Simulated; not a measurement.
Run report: InGaP2, band-structure calculation (part 2 of 2)

Continued. System: InGaP2 (4 atoms in the cell). Method: DFT, HSE06, plane waves, PAW, no spin polarisation; cutoff 420 eV, 6×6×6 k-mesh, fixed occupations. The structure derives from a Materials Project entry. The geometry comes from this level: r2SCAN (a point of a series of strains). It belongs to a series of runs on one base structure; here: uniaxial_x strain +0.7%.

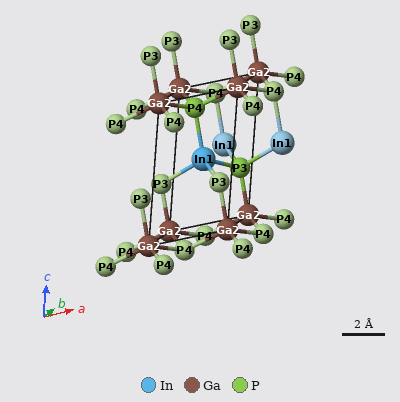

*The structure (ball-and-stick view of the reduced cell, seen slightly off an axis; neighbours outside the cell are drawn fainter; atoms are numbered from 1 in the order of the input).*

**File bands.tsv**
```
# k_distance	band_0	band_1	band_2	band_3	band_4	band_5	band_6	band_7	band_8	band_9	band_10	band_11	band_12	band_13	band_14	band_15	band_16	band_17	band_18	band_19	band_20	band_21	band_22
# fermi_ev = 6.500596
# lock_threshold_ev = 1e-6
# [0, 0, 0] at k_distance = 0.000000
# [-0.5, -0.5, -0.5] at k_distance = 0.477093
# [-0.5, -0.1873191962, -0.8126808038] at k_distance = 1.454008
# [-0.1873191962, 0.1873191962, -0.5] at k_distance = 1.791000
# [0, 0, -0.5] at k_distance = 2.373055
# [0, 0.3436595981, -0.3436595981] at k_distance = 2.930863
# [-0.3436595981, 0, -0.6563404019] at k_distance = 3.253814
# [-0.5, 0, -0.5] at k_distance = 3.742271
# levels_relative_to = fermi_ev
# free_energy_ev = -10898.961251
# largest_residual_norms_ev = 7.328e-4 7.834e-4 9.120e-4 1.180e-3 1.096e-3 2.673e-4 2.746e-4 2.722e-4 2.237e-4 2.441e-4 2.375e-4 2.113e-4 4.031e-4 4.528e-4 5.650e-4 6.439e-4 5.147e-4 5.492e-4 7.934e-4 1.475e-3 1.166e-3 1.176e-3 1.470e-3
0.000000	-17.367632	-17.317061	-17.316842	-17.252723	-17.251929	-16.001544	-15.943509	-15.942220	-15.780818	-15.780771	-13.215602	-11.196517	-6.772875	-1.347593	-1.306630	-0.200812	-0.046577	0.000000	1.425995	2.442395	4.588712	4.642140	4.720153
0.477093	-17.367124	-17.316825	-17.316591	-17.252587	-17.251767	-16.004571	-15.943994	-15.942698	-15.781009	-15.780952	-12.604944	-12.265278	-4.220230	-3.850641	-1.098603	-1.063576	-0.469109	-0.415459	1.955007	3.187433	5.115598	5.173033	5.728284
1.454008	-17.354732	-17.338383	-17.299145	-17.256870	-17.252554	-16.080235	-15.898869	-15.895181	-15.794045	-15.782567	-10.732502	-10.553232	-6.803196	-6.114457	-3.912515	-3.632604	-2.328980	-2.065055	3.325326	3.448805	5.667887	6.089697	7.077993
1.791000	-17.354779	-17.338186	-17.299199	-17.255930	-17.253504	-16.079804	-15.899139	-15.895126	-15.792466	-15.784257	-10.738838	-10.556333	-6.801326	-6.117246	-3.912434	-3.625681	-2.324716	-2.063278	3.310134	3.444395	5.717446	6.130073	7.088955
2.373055	-17.364812	-17.331599	-17.296308	-17.262415	-17.245488	-16.097524	-15.901681	-15.883116	-15.813931	-15.756053	-11.041560	-10.775993	-6.545795	-5.847374	-3.336812	-3.182803	-2.415114	-1.854237	2.643766	3.512624	5.311835	5.511750	6.664401
2.930863	-17.354419	-17.338479	-17.299207	-17.256071	-17.253364	-16.079959	-15.898624	-15.895575	-15.791011	-15.785801	-10.737087	-10.529542	-6.792422	-6.102633	-4.069382	-3.533238	-2.432338	-2.053379	3.068688	4.378930	4.949463	6.106199	6.913487
3.253814	-17.354419	-17.338479	-17.299207	-17.256071	-17.253364	-16.079959	-15.898624	-15.895575	-15.791011	-15.785801	-10.737087	-10.529542	-6.792422	-6.102633	-4.069382	-3.533238	-2.432338	-2.053379	3.068688	4.378930	4.949463	6.106199	6.913487
3.742271	-17.366041	-17.331537	-17.296874	-17.261922	-17.246662	-16.094455	-15.902108	-15.882781	-15.811627	-15.757024	-11.265387	-10.412366	-7.052099	-6.449846	-2.799478	-2.787965	-1.235759	-1.113835	2.002614	2.317025	2.741694	5.481306	5.575687
```

**File v_z.tsv**
```
# z_ang	v_es[eV]	v_tot[eV]
# format = dft-planar-average/11
# xc	hse06
# density_cutoff_ev	1680
# datasets	In=:simpson_from_first_knot:soft:fock:shift=0	Ga=:simpson_from_first_knot:soft:fock:shift=0	P=:simpson_from_first_knot:soft:fock:shift=0
# lattice	2.022078952	1.158987221	6.584857666
# lattice	-2.022078952	1.158987221	6.584857666
# lattice	0.000000000	-2.317974442	6.584857666
# sites	4
# site	49	0.000000000	0.004747010	9.886015989
# site	31	0.000000000	-0.000030921	0.003751905
# site	15	0.000000000	-0.001951871	2.359671548
# site	15	0.000000000	-0.002764219	12.443757052
0.000000	3.404091e0	-4.312174e0
0.258553	2.766261e0	-4.948715e0
0.517106	2.377824e0	-5.314224e0
0.775659	2.295910e0	-5.334881e0
1.034212	2.524459e0	-5.012711e0
1.292764	3.037020e0	-4.404695e0
1.551317	3.705565e0	-3.685346e0
1.809870	4.315945e0	-3.110840e0
2.068423	4.685058e0	-2.863355e0
2.326976	4.730983e0	-2.982422e0
2.585529	4.458676e0	-3.421466e0
2.844082	3.892247e0	-4.131462e0
3.102635	3.112183e0	-5.017927e0
3.361188	2.249293e0	-5.944223e0
3.619740	1.478606e0	-6.739978e0
3.878293	9.727424e-1	-7.235514e0
4.136846	8.414177e-1	-7.305598e0
4.395399	1.116537e0	-6.907164e0
4.653952	1.760012e0	-6.091385e0
4.912505	2.675455e0	-4.992930e0
5.171058	3.674156e0	-3.858421e0
5.429611	4.546437e0	-2.933956e0
5.688164	5.151691e0	-2.352722e0
5.946716	5.436437e0	-2.134310e0
6.205269	5.344525e0	-2.294579e0
6.463822	4.875054e0	-2.810731e0
6.722375	4.167794e0	-3.540725e0
```

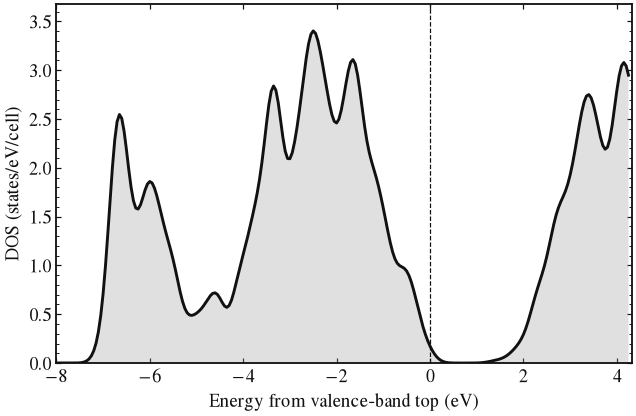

*Density of states (the curve is built from the levels of the k mesh with Gaussians 0.4 eV wide, which also blur the band edges), with energies from the valence-band top.*

There is a gap of 1.43 eV on the k-point mesh. Small ripples come from the finite k-point mesh.

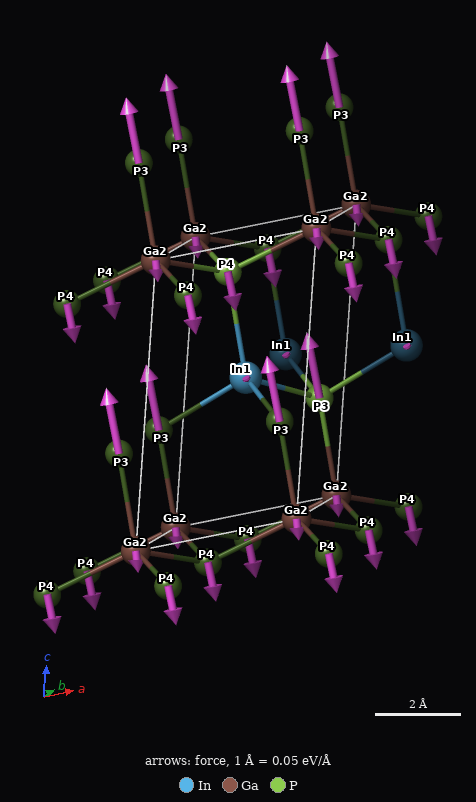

*Forces on the atoms as pink arrows (ball-and-stick view of the reduced cell, seen slightly off an axis; neighbours outside the cell are drawn fainter; atoms are numbered from 1 in the order of the input).*

The largest act on P3 (0.08 eV/Å); P4 (0.05 eV/Å); Ga2 (0.03 eV/Å). The geometry is not a stationary point of this energy.

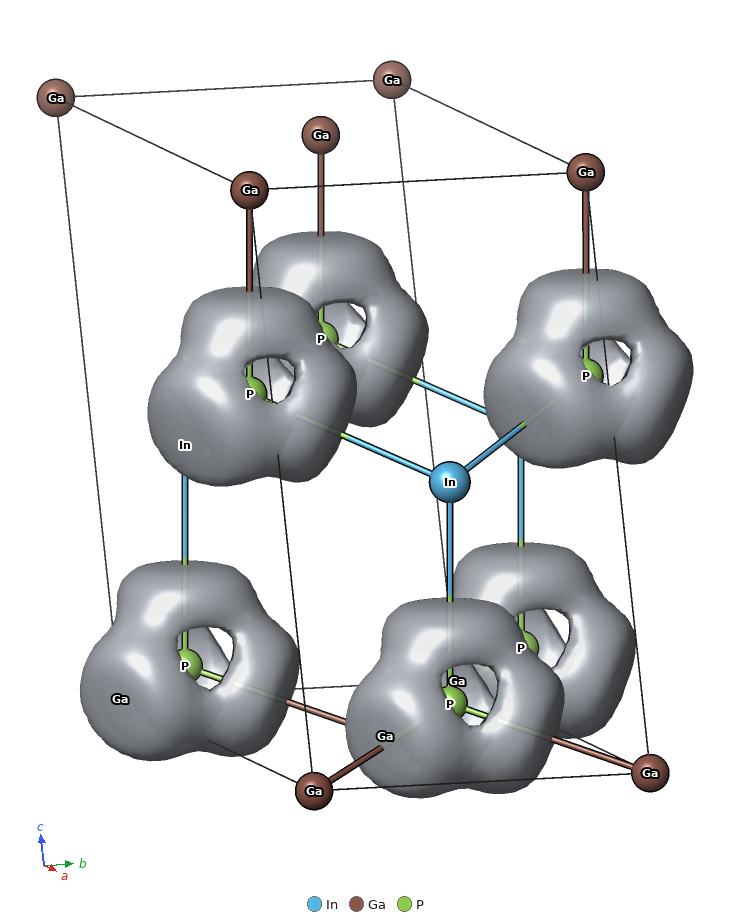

*Isosurface of the ELF at 0.75 (grey), seen slightly off an axis. Core shells and regions of very low density are left out. Sticks mark near contacts. The outline is the cell set on symmetry axes.*

Along the contacts the grid gives the following. In–P (2.51 Å): the ELF is about 0.55 at the midpoint. In a PAW calculation such maps are meaningful between the atoms, not at the nuclei.

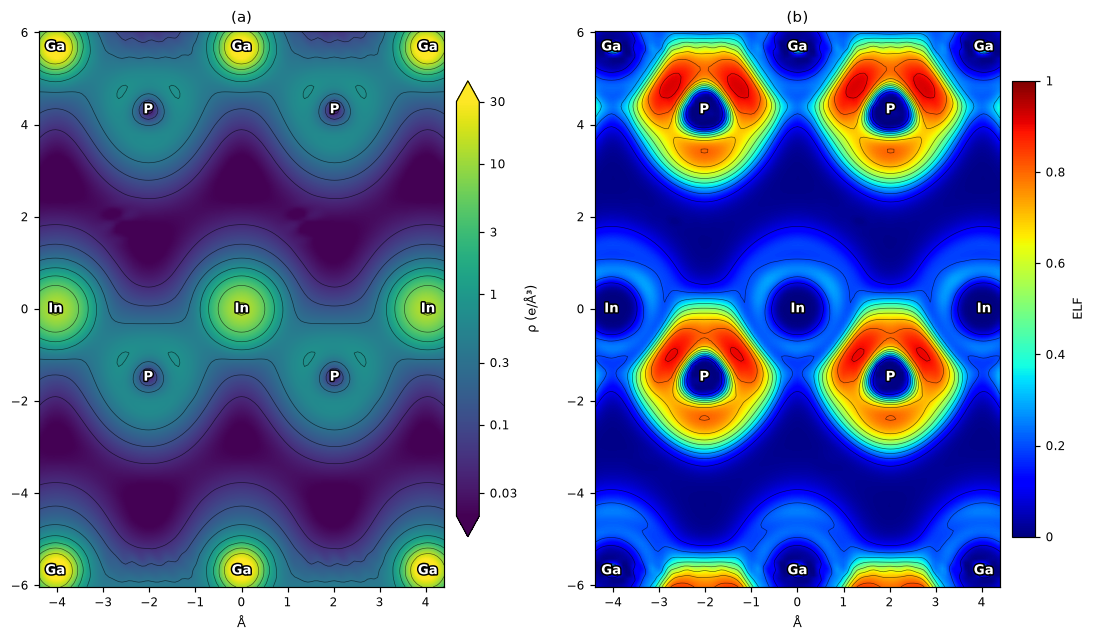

*(a) valence electron density; (b) electron localisation function on the (101) plane of the conventional cell.*

The section cuts through In, Ga and P sites. In–P (2.51 Å): the density is about 0.48 e/Å³ at the midpoint; the ELF is about 0.55 at the midpoint. Ga–P (2.44 Å): ρ at the midpoint is about 0.49 e/Å³; the ELF peaks at about 0.90 between the atoms, which marks localised, shared-pair bonding. Away from the nuclei the density in this plane falls to 0.007 e/Å³ at its lowest. The strong features right at Ga lie inside the PAW spheres (semicore, d or f shells) and say nothing about bonding.

This output came from the following input.

**Input**
```yaml
crystal:
  lattice:
    - [2.0220789523, 1.1589872207, 6.5848576661]
    - [-2.0220789523, 1.1589872207, 6.5848576661]
    - [0.0, -2.3179744415, 6.5848576661]
  atoms:
    - { symbol: In, position: [0.5011245349, 0.5011245349, 0.4990766217] }
    - { symbol: Ga, position: [0.0001854794, 0.0001854794, 0.0001988189] }
    - { symbol: P, position: [0.1191686963, 0.1191686963, 0.1200107551] }
    - { symbol: P, position: [0.6295202894, 0.6295202894, 0.6307128043] }
kpoints:
  mp_grid: { grid: [6, 6, 6] }
  band_path:
    path:
      - [0.0, 0.0, 0.0]
      - [-0.5, -0.5, -0.5]
      - [-0.5, -0.1873191962, -0.8126808038]
      - [-0.1873191962, 0.1873191962, -0.5]
      - [0.0, 0.0, -0.5]
      - [0.0, 0.3436595981, -0.3436595981]
      - [-0.3436595981, 0.0, -0.6563404019]
      - [-0.5, 0.0, -0.5]
    npoints: 1
hamiltonian:
  xc: hse06
scf:
  occupations: { method: fixed }
  n_extra_bands: 5
output:
  forces: true
  stress: true
  eigenvalues: true
  write_density: true
  write_potential: true
  elf: true
  volumetric_format: npy
```

Run as:
```bash
dft run input.yaml --threads 4 --pin off --max-ram 4608MiB --backend cpu --events-out ev --progress --plain --runs-dir out
```

**Key numbers**

| quantity | value |
| --- | --- |
| outcome | converged |
| space group (tolerance 0.01 Å) | Cm (8) |
| electrons treated | 36 |
| free energy | −10898.9613 eV |
| Fermi energy | 6.501 eV |
| gap on the k-point mesh | 1.43 eV |
| pressure | −0.43 GPa |
| largest force (length of the vector) | 0.080 eV/Å |
| hardware | 4 threads of Arm Neoverse V1, 24 GiB of memory available, shared host |
| wall time | 4.9 min (CPU time 17 min) |
| peak memory | 3.6 GiB |

**Notes**

Warnings of the run: the exchange loop's threshold is looser than advised for the stress; the SCF threshold is looser than advised for the printed stress.
